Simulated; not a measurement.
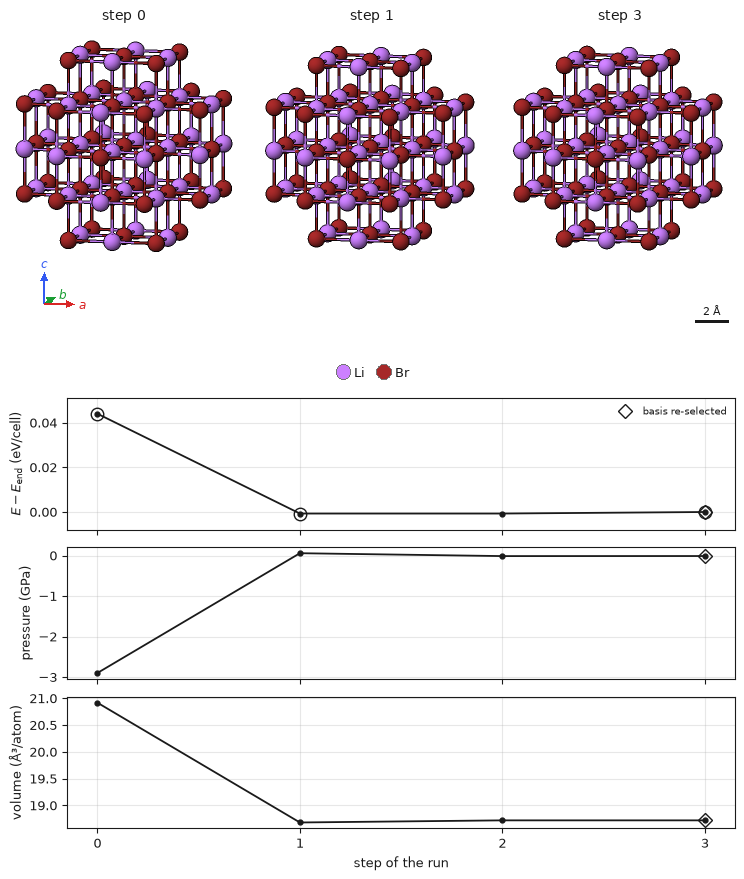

Frames of a relaxation of a crystal of LiBr (built on the measured structure type), marked on the history of the run. Style: ball-and-stick. Shown: the conventional cell (4 times the calculation's cell), slightly off an axis. Lengths and directions refer to the drawn axes.

These are results of DFT, LDA, plane waves, PAW, not measurements.

Input
```yaml
crystal:
  lattice:
    - [0.0, 2.755404078, 2.755404078]
    - [2.755404078, 0.0, 2.755404078]
    - [2.755404078, 2.755404078, 0.0]
  atoms:
    - { symbol: Li, position: [0.0, 0.0, 0.0] }
    - { symbol: Br, position: [0.5, 0.5, 0.5] }
kpoints:
  mp_grid: { grid: [8, 8, 8] }
hamiltonian:
  xc: lda
scf:
  occupations: { method: fermi_dirac, width: 0.02 }
relax:
  f_tol: 0.005
  cell: {}
```

Launched with:
```bash
dft run input.yaml --threads 2 --pin off --max-ram 2211MiB --backend cpu --events-out ev --progress --plain --runs-dir out
```

> Describe the path.

No atom moves by more than 0.005 Å relative to the cell. Cell: a = b = c 5.511 → 5.311 Å (−3.6 %). Volume −10.5 %. Among the contacts that change: Li1–Br2 2.755 → 2.655 Å. The space group stays Fm-3m (No. 225). Over 2 accepted moves (3 points after the start) the energy falls by 44.1 meV per cell of the calculation. All forces vanish by symmetry, so only the cell relaxes. The pressure goes from −2.90 to −0.01 GPa. The SCF was repeated once at an unchanged geometry on a basis and grid sized afresh for the cell, which shifted the energy by 0.7 meV per cell of the calculation at most. Energy changes below include the shifts from bases selected anew. From step 0 to 1: volume −10.7 %, energy −44.8 meV per cell of the calculation. From step 1 to 3: volume +0.2 %, energy +0.7 meV per cell of the calculation.

```csv
step,"E − E(0), meV/atom","pressure, GPa","volume, Å³/atom",note
0,0.00,-2.90,20.920,
1,-22.38,0.06,18.683,
2,-22.38,-0.01,18.722,
3,-22.03,-0.01,18.722,"same geometry, new basis"
```

The LDA relaxation behind this (2 atoms in its input) took 1.5 s (wall time) on 2 threads (processor not recorded). The program was a development build.
